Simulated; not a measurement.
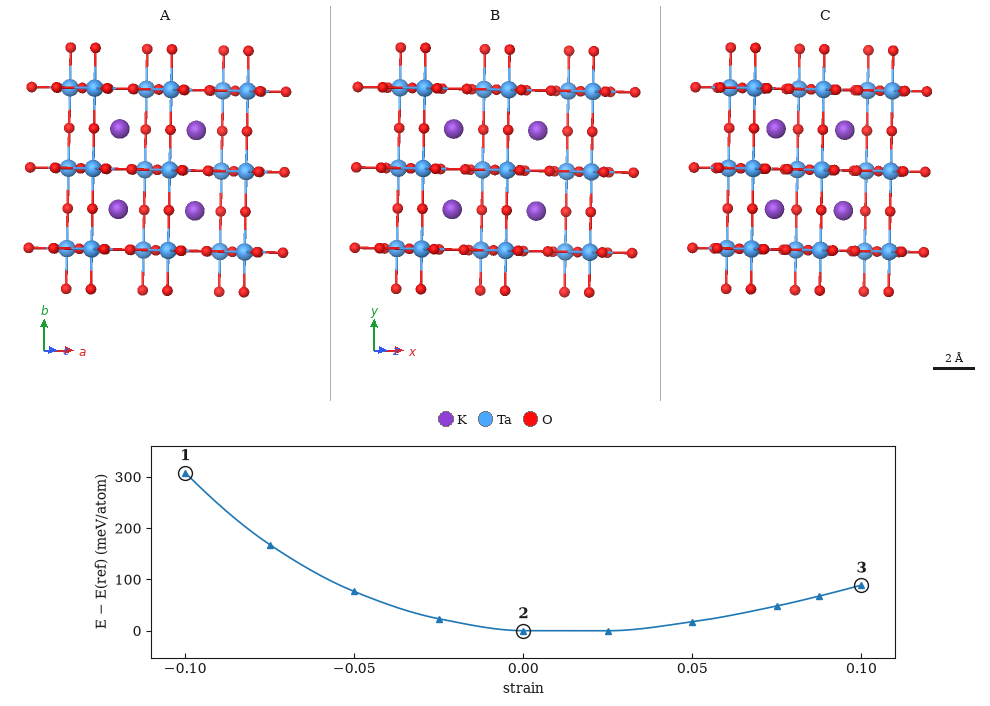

A scan of crystalline KTaO₃ (Pm-3m): the cell is strained along x alone, with the atoms kept at their fractional coordinates. x, y and z are the Cartesian axes of the input. The frames are shuffled; the numbered points of the plot belong to them. Style: ball-and-stick. Shown: the cell of the calculation, repeated 2 × 2 × 1 with one cell outlined, along the c axis, with a slight tilt.

The calculation used DFT PBE, scalar-relativistic, plane waves, PAW. Set-up: plane-wave cutoff 420 eV; k-point mesh 8 × 8 × 8; occupations gaussian; smearing width 0.05 eV; no spin polarisation. Energies (free energies at the smearing named) are counted from the cell as listed in its source, which wasn't relaxed.

### Match the frames to the points.

Point 1 is frame C (the strain −0.10, 308 meV/atom); 2 is frame A (the strain 0.00, 0 meV/atom); 3 is frame B (the strain 0.10, 89 meV/atom). Of the computed points the lowest is at the strain 0.025, 0 meV/atom. The unrelaxed reference is under a pressure of 5.4 GPa, which tilts the curve. The distortion takes the space group from Pm-3m to P4/mmm. At the strain −0.10 the cell of the drawing goes a 3.988 → 3.589 Å.

Cost: 10 of the runs behind this (PBE single point; inputs of 5 atoms) took 5 to 9.8 s of wall time each (median 7.1 s), on one thread of Arm Neoverse V1. Launch command: `dft run input.yaml --threads 1 --pin off --max-ram 2560MiB --backend cpu --events-out ev --progress --plain --runs-dir out`. The hosts were shared with other jobs. The program was a development build.
